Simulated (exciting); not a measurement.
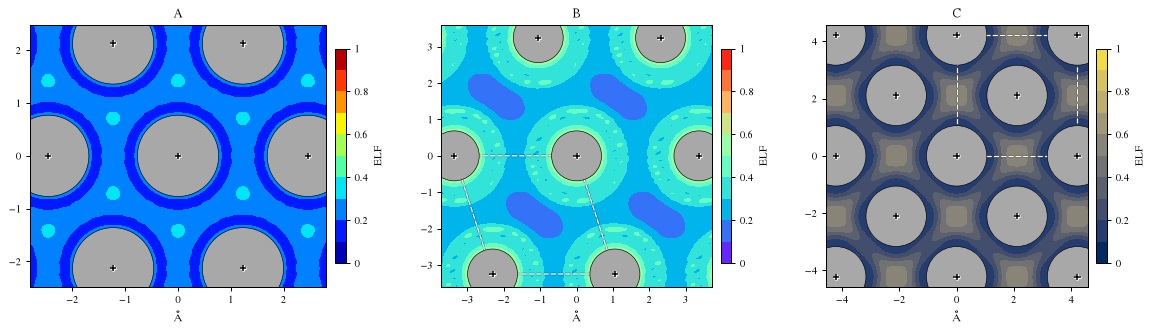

The electron localisation function of 3 systems, each on a plane through atoms (crosses mark nuclei in the plane; grey discs cover the cores).

These are results of Kohn-Sham DFT of a periodic cell, PBE, all-electron LAPW+lo, shipped species files (exciting sodium), not measurements.

System 1: Pb, the (010) plane of the conventional cell. Space group P-1; a cell that goes back to a database of computed crystals (as listed there, or changed since), not necessarily the ambient phase.

```yaml
crystal:
  lattice:
    - [1.99103, 1.86160, -1.96833]
    - [1.99925, -1.93748, 1.90067]
    - [-1.92337, -1.97452, -2.01359]
  atoms:
    - { symbol: Pb, position: [0.50000, 0.50000, 0.50000] }
```

System 2: Ta, the (100) plane of the conventional cell. Space group Fm-3m.

```cif
data_structure
_symmetry_space_group_name_H-M 'P 1'
_symmetry_Int_Tables_number 1
_cell_length_a 4.2200
_cell_length_b 4.2200
_cell_length_c 4.2200
_cell_angle_alpha 90.000
_cell_angle_beta 90.000
_cell_angle_gamma 90.000
_cell_volume 75.15
loop_
_atom_site_label
_atom_site_type_symbol
_atom_site_fract_x
_atom_site_fract_y
_atom_site_fract_z
_atom_site_occupancy
Ta1 Ta 0.00000 0.00000 0.00000 1
Ta2 Ta 0.50000 0.50000 0.00000 1
Ta3 Ta 0.50000 0.00000 0.50000 1
Ta4 Ta 0.00000 0.50000 0.50000 1
```

System 3: Ni, the (111) plane of the conventional cell. Space group Fm-3m; a cell that goes back to a database of computed crystals (as listed there, or changed since), not necessarily the ambient phase; spin-polarised.

### Match each panel to its system.

Panel A is system 3, Ni: the plane holds Ni. Ni–Ni (2.46 Å): the ELF is about 0.30 at the midpoint (no localised pair shows between them). Panel B is system 1, Pb: the plane holds Pb. Pb–Pb (3.36 Å): the ELF is about 0.20 at the midpoint; no shared electron pair shows on this line. Panel C is system 2, Ta: the plane holds Ta. Ta–Ta (2.98 Å): the ELF is about 0.30 at the midpoint; no shared electron pair shows on this line.

Cost: 3 timed runs behind this (PBE single point) took 50 s to 4.8 min of wall time each, on one thread of Intel Xeon Platinum 8259CL (Skylake/Cascade Lake) or Intel Xeon Platinum 8375C (Ice Lake). Launch command: `OMP_NUM_THREADS=1 exciting_smp`. The hosts were shared, so the times are rough.
